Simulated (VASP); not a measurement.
# SnS: 7 runs along one coordinate

System: SnS (4 atoms in the cell).
Method: Kohn-Sham DFT of a periodic cell, PBEsol, VASP PAW PBE potentials, recommended, no spin polarisation (VASP 6.6.1).

The 7 runs differ only in the geometry, by an even scaling of the cell at fixed fractional positions. The structure derives from an entry of the Crystallography Open Database.

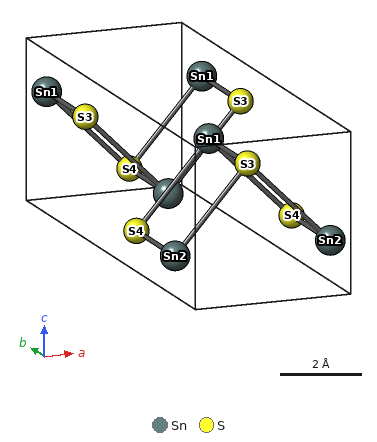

Figure 1. The structure of run 4 (ball-and-stick view of the cell 2 times as large as that of the calculation, set on its symmetry axes, seen slightly off an axis; atoms are numbered from 1 in the order of the input). An atom can appear more than once, as a periodic image.

### INCAR of run 4
```
PREC     = Accurate       # precision mode
ENCUT    = 520            # plane-wave cutoff, eV
EDIFF    = 1E-7           # SCF threshold, eV
ISMEAR   = -1             # smearing method
SIGMA    = 0.05           # smearing width, eV
LREAL    = False          # projectors in reciprocal space
LASPH    = True           # aspherical terms in the spheres
NELM     = 80             # most SCF steps
ALGO     = Normal         # electronic algorithm
ISIF     = 2              # what is computed and relaxed
LWAVE    = False          # write WAVECAR
LCHARG   = True           # write CHGCAR
GGA      = PS             # functional
LELF     = True           # ELF
LVHAR    = True         
NBANDS   = 28             # bands
```

### KPOINTS of run 4
```
Automatic mesh
0
Gamma
  7 7 7
```

### POSCAR of run 4
```
SnS
1.0
    2.0740000000     -5.7400000000      0.0000000000
    2.0740000000      5.7400000000      0.0000000000
    0.0000000000      0.0000000000      4.1770000000
Sn S
2 2
Direct
    0.1200000000      0.8800000000      0.7500000000
    0.8800000000      0.1200000000      0.2500000000
    0.3490000000      0.6510000000      0.7500000000
    0.6510000000      0.3490000000      0.2500000000
```

Command:
```bash
cat potpaw_PBE.64/Sn_d/POTCAR potpaw_PBE.64/S/POTCAR > POTCAR
mpirun -np 1 vasp_std > vasp.out
```

Run 2 has the same physical settings and fractional positions; its lattice vectors (Å) are:
```
   2.045970   -5.662423    0.000000
   2.045970    5.662423    0.000000
   0.000000    0.000000    4.120547
```

### Results, with one run withheld

```tsv
run	volume per atom (Å³)	free energy per atom, from the lowest run given (meV)	pressure (GPa)	gap on the mesh (eV)
1	23.371	0.00	−1.02	0.55
2	23.869	?	?	?
3	24.366	13.41	−3.34	0.71
4	24.863	25.12	−4.31	0.78
5	25.360	39.70	−5.18	0.85
6	25.858	56.82	−5.95	0.90
7	26.355	76.21	−6.64	0.94
```

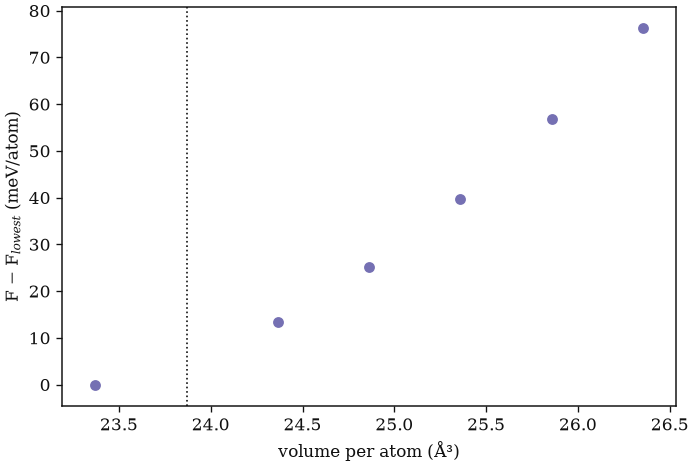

Figure 2. Free energy per atom of the runs given; the dotted line marks run 2.

What should run 2 give?

A cubic polynomial in V^(−2/3) (the Birch–Murnaghan form), fitted to the 6 runs given, misses them by at most 0.01 meV per atom. With x = V^(−2/3) − 0.11697 Å⁻², it reads F = 28.783 − 8997.7 x + 6.7114e+05 x² + 1.1079e+06 x³ (meV per atom). At run 2 it gives 4.91 meV per atom, and the run itself gives 4.91. The slope of the fit gives a pressure −dF/dV of −2.18 GPa there, and the run prints −2.25 GPa. The two needn't agree exactly: the fit is approximate, and the printed stress carries an error of its own. The fit has no minimum inside this range. The gap on the mesh goes, without turning, from 0.55 eV in run 1 to 0.94 eV in run 7; run 2 has 0.64 eV. These are gaps of this functional on this mesh, which can miss the band edges; they aren't the measured gap.

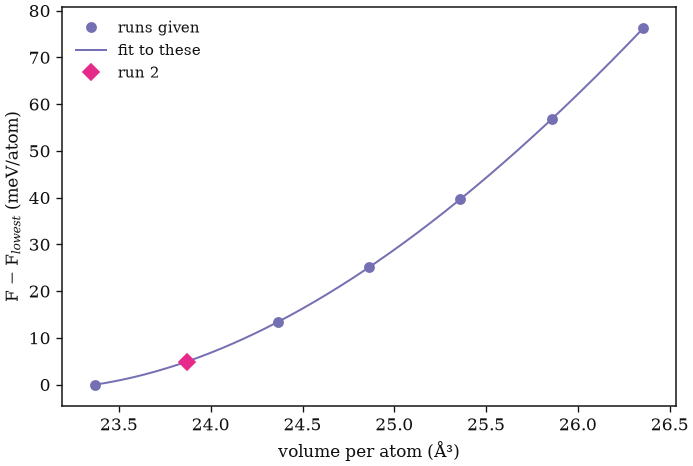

Figure 3. The fit and the withheld run.

### OSZICAR and lines of OUTCAR (run 2)
```
N       E                     dE             d eps       ncg     rms          rms(c)
DAV:   1     0.369892440269E+03    0.36989E+03   -0.19448E+04  3660   0.190E+03
DAV:   2     0.325767483908E+02   -0.33732E+03   -0.32804E+03  3652   0.488E+02
DAV:   3    -0.171977063027E+02   -0.49774E+02   -0.48715E+02  4308   0.158E+02
DAV:   4    -0.196446481875E+02   -0.24469E+01   -0.24349E+01  4200   0.364E+01
DAV:   5    -0.197156942195E+02   -0.71046E-01   -0.71028E-01  4692   0.666E+00    0.734E+00
DAV:   6    -0.191271528103E+02    0.58854E+00   -0.14178E+00  4996   0.744E+00    0.481E+00
DAV:   7    -0.191192042351E+02    0.79486E-02   -0.29317E-01  4512   0.253E+00    0.227E+00
DAV:   8    -0.191157693080E+02    0.34349E-02   -0.32422E-02  4684   0.127E+00    0.216E-01
DAV:   9    -0.191151392850E+02    0.63002E-03   -0.54604E-03  4564   0.491E-01    0.972E-02
DAV:  10    -0.191151917811E+02   -0.52496E-04   -0.53328E-04  4028   0.143E-01    0.501E-02
DAV:  11    -0.191152067623E+02   -0.14981E-04   -0.73687E-05  5356   0.553E-02    0.210E-02
DAV:  12    -0.191152033078E+02    0.34545E-05   -0.12924E-05  4696   0.216E-02    0.727E-03
DAV:  13    -0.191152032119E+02    0.95928E-07   -0.20303E-06  4096   0.955E-03    0.291E-03
DAV:  14    -0.191152031425E+02    0.69402E-07   -0.16409E-07  2976   0.253E-03
   1 F= -.19115203E+02 E0= -.19115190E+02  d E =-.264554E-04
[... from OUTCAR:]
  free energy    TOTEN  =       -19.11520314 eV
  energy without entropy =      -19.11517669  energy(sigma->0) =      -19.11518991
 E-fermi :   6.5976     XC(G=0): -10.1278     alpha+bet :-11.8585
  free  energy   TOTEN  =       -19.1152031425 eV
  energy  without entropy=      -19.1151766871  energy(sigma->0) =      -19.11518991
```

Wall-clock times with 4 atoms in the input: PBEsol equation of state (6 runs), 2 to 2.2 min each; PBEsol single point, 2.3 min. They ran on one MPI rank of AMD EPYC 9R45 (Zen 5). This isn't a like-for-like benchmark. The hosts were shared, so the times are rough.
